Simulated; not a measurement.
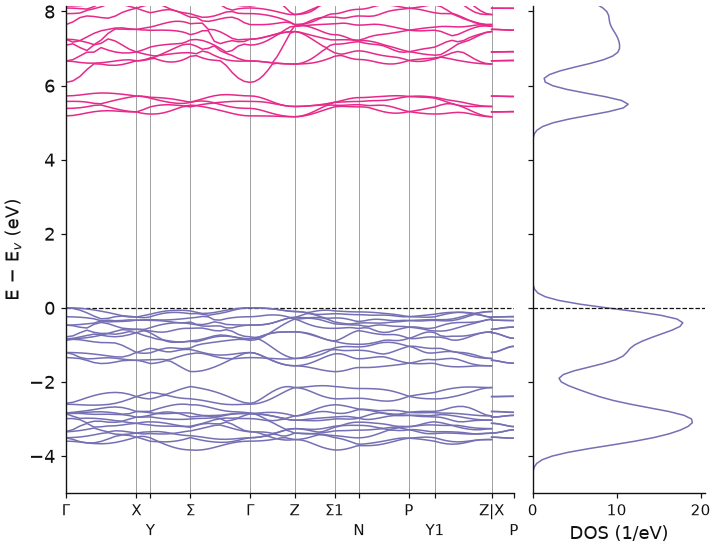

Band structure and density of states. Energies are counted from the top of the valence band. The DOS curve is built from the levels of the k mesh with Gaussians 0.55 eV wide, which also blur the band edges; ripples of that width can come from the mesh.

The material is BaWO₄, space group I4_1/a, 12 atoms in the primitive cell; a = 5.667 Å, c = 12.739 Å (tetragonal axes).

Level of theory: r2SCAN, built-in PAW, no spin polarisation, no spin-orbit coupling, 7×7×7 k mesh, 500 eV cutoff, Fermi-Dirac smearing of 0.05 eV.

### Read off the fundamental gap and say whether it is direct.

The material is gapped. The gap along this path is 5.16 eV, from the valence-band top at Γ to the conduction-band bottom at Z; the smallest direct gap, at Γ, is only slightly larger at 5.18 eV. At Γ the lowest conduction band lies only 0.02 eV higher. At Σ the top valence band lies only 0.08 eV lower.

### What are the direct gaps at Z, Σ and Γ?

The direct gaps are 5.26 eV at Z, 5.51 eV at Σ and 5.18 eV at Γ.

### How much do the top valence band and the lowest conduction band disperse along the path?

The top valence band spans 0.2 eV and the lowest conduction band 0.3 eV.

Spin-orbit coupling is left out, which matters for W. The PAW data sets were made with another functional. LDA, GGA and most meta-GGA functionals understate gaps. The cell is a database's computed one. In reduced coordinates of the cell that was run, X is (0.5, −0.5, 0), Y is (0.5, −0.5, 0.099), Σ is (0.299, −0.299, 0.299), Z is (0.5, 0.5, −0.5), Σ1 is (0.701, 0.299, −0.299), N is (0.5, 0, 0), P is (0.75, −0.25, −0.25) and Y1 is (0.901, 0.099, −0.5).

The r2SCAN band structure behind this (12 atoms in its input) took 62 s (wall time) on 4 threads of Intel Xeon Platinum 8259CL (Skylake/Cascade Lake), with a peak memory of 2.1 GiB. Launch command: `dft run input.yaml --threads 4 --pin off --max-ram 11264MiB --backend cpu --events-out ev --progress --plain --runs-dir out`. The host was shared, and the program was a development build.
